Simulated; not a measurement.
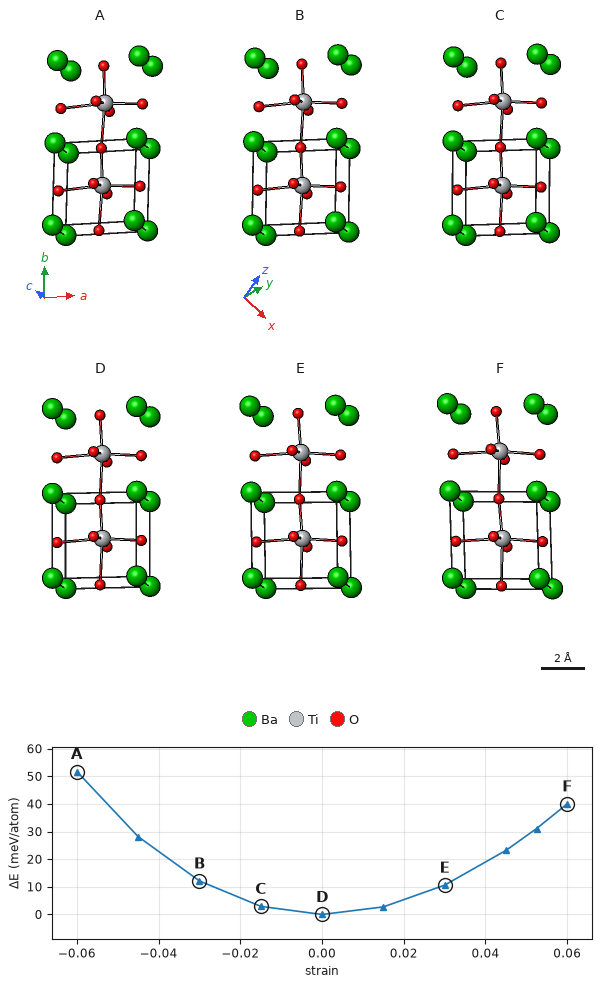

Solid BaTiO3 (R3m): the cell is strained along x alone, with the atoms kept at their fractional coordinates. x, y and z are the Cartesian axes of the input. The lettered frames are marked on the plot. The picture is a ball-and-stick view of the cell of the calculation, repeated 1 × 2 × 1 with one cell outlined, seen along the c axis, with a slight tilt.

Theory: DFT PBE, scalar-relativistic, plane waves, PAW. Settings: plane-wave cutoff 420 eV; k-point mesh 6 × 6 × 6; occupations gaussian; smearing width 0.05 eV; no spin polarisation. Energies (free energies at the smearing named) are counted from the relaxed crystal.

Question: Read off the main features of the energy profile.

Answer: The lowest computed point lies at the strain 0.00 (0.0 meV/atom). The end points stand at 51.8 meV/atom (−0.06) and 40.0 meV/atom (0.06). The curvature at zero strain, (1/V) d²E/dε², is about 300 GPa; it is C₁₁ with clamped ions. The distortion takes the space group from R3m to Cm. At the strain −0.06 the cell of the drawing goes a 4.060 → 3.941 Å, b 4.060 → 3.941 Å, γ 89.7° → 86.2°.

The computed points:

| strain | ΔE (meV/atom) |
| --- | --- |
| −0.0600 | 51.8 |
| −0.0450 | 28.2 |
| −0.0300 | 12.1 |
| −0.0150 | 2.9 |
| 0.0000 | 0.0 |
| 0.0150 | 2.7 |
| 0.0300 | 10.6 |
| 0.0450 | 23.2 |
| 0.0525 | 31.1 |
| 0.0600 | 40.0 |

Cost: 10 of the runs behind this (PBE single point; inputs of 5 atoms) needed 6.5 to 14 s of wall time each (median 10 s), on one thread of Arm Neoverse V2. Launch command: `dft run input.yaml --threads 1 --pin off --max-ram 2560MiB --backend cpu --events-out ev --progress --plain --runs-dir out`. The hosts were shared, and the program was a development build.
